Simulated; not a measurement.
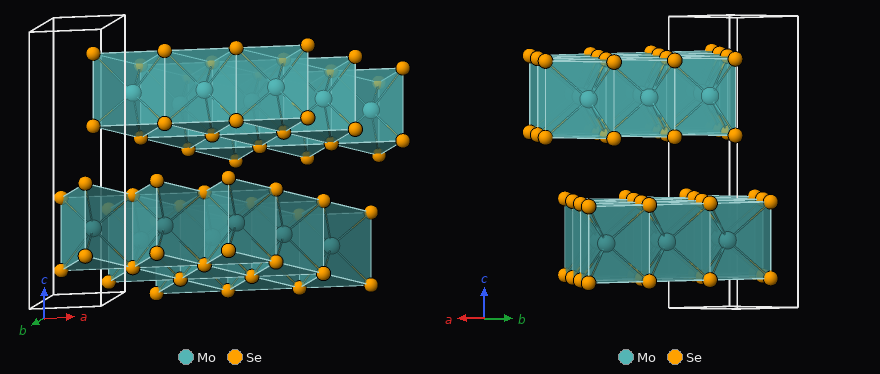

Polyhedra are drawn about Mo (bonds: Mo–Se below 2.8 Å); other atoms are plain spheres. Two views of the same piece.

System MoSe₂ (space group P6_3/mmc, No. 194); source of the atomic positions: coordinates from a relaxation with DFT PBE+D3(BJ), scalar-relativistic, plane waves, PAW.

Sharing among the drawn polyhedra:

```
site            polyhedron  corner-sharing neighbours  edge-sharing  face-sharing  bond (Å)
  Mo  MoSe6 trigonal prism                          0             6             0      2.53
```

They form layers of edge-sharing trigonal prisms parallel to (001).
